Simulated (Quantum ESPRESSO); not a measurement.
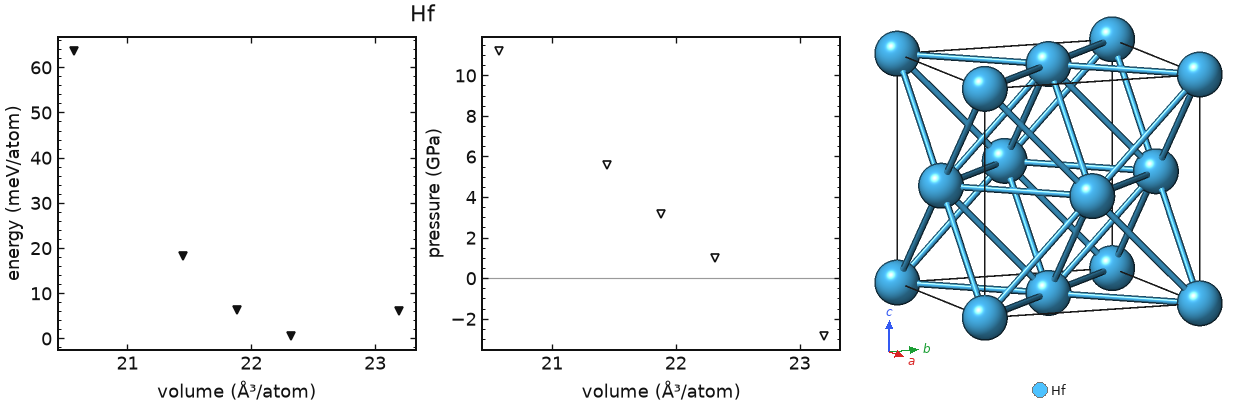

The picture above shows the energy and pressure against volume for Hf, space group Fm-3m (No. 225). The conventional cell is drawn beside the plot.

Starting cell:
```xyz
1
Lattice="0.0000 2.2200 2.2200 2.2200 0.0000 2.2200 2.2200 2.2200 0.0000" Properties=species:S:1:pos:R:3 pbc="T T T"
Hf    0.0000    0.0000    0.0000
```

Computed with Quantum ESPRESSO 7.5: plane-wave DFT, no spin polarisation; energies at scaled volumes of the given cell, shape and fractions fixed, counted from the fit's minimum, third-order Birch-Murnaghan fit. Level: PBE.

```json
{"setting": "k mesh", "value": "10×10×10"}
{"setting": "occupations", "value": "Fermi–Dirac"}
{"setting": "smearing width", "value": "0.05 eV"}
{"setting": "potentials", "value": "SSSP 1.3 efficiency PBE"}
{"setting": "wave cutoff", "value": "816.3 eV"}
{"setting": "density cutoff", "value": "3265 eV"}
```

The points at volume 21.01 Å³/atom and 22.76 Å³/atom are left out of the plot. What values does the calculation give there?

| volume (Å³/atom) | energy (meV/atom) | pressure (GPa) |
| --- | --- | --- |
| 21.01 | 37.09 | 8.27 |
| 22.76 | 0.73 | −1.02 |

Wall-clock times: PBE single point (6 runs), 7.4 to 7.8 s each; PBE equation of state, 53 s. They ran on one thread of Arm Neoverse V2. Launch command: `OMP_NUM_THREADS=1 pw.x -in pw.in > pw.out`. The times give a sense of scale, and aren't a controlled comparison. The hosts were shared with other jobs.
